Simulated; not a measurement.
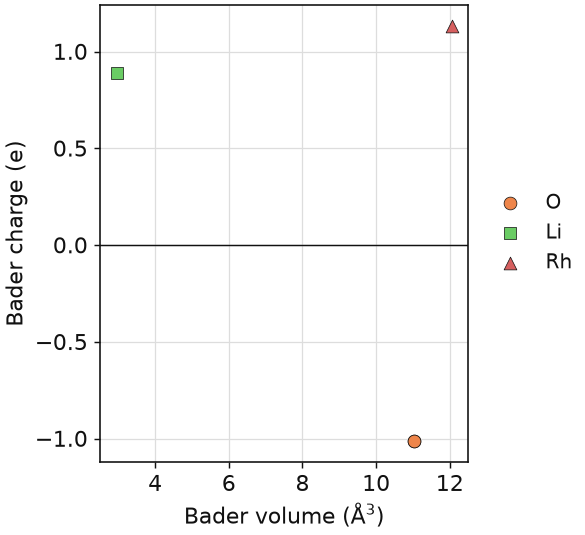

Bader charges of the atoms (positive: electrons lost), against the volumes of their basins.

The material is LiRhO$_{2}$, space group R-3m, 4 atoms in the cell, a database entry, rescaled; a = 5.05 Å, b = 5.05 Å, c = 5.05 Å, α = 34.62°, β = 34.62°, γ = 34.62°.

DFT with LDA, PAW plane waves, no spin polarisation, 10×10×10 k mesh, 420 eV cutoff, Fermi-Dirac smearing of 0.1 eV.

Which way does charge flow, and how much?

Answer. The Bader charges are Rh +1.13 e, Li +0.89 e and O −1.01 e. Summed over the cell, Rh gives up most (1.1 e) and O takes most (2.0 e).

Which atoms take the most room?

Answer. Rh has the largest basins, 12.1 Å³ on average, and Li the smallest, 3.0 Å³.

The atoms aren't at rest in this cell (largest force 1.7 eV/Å), so the relaxed material can differ. The cell is at −13 GPa in this functional.

Time and hardware: the run behind this (4 atoms in its input) took 30 s on one thread (processor not recorded). The program was a development build.
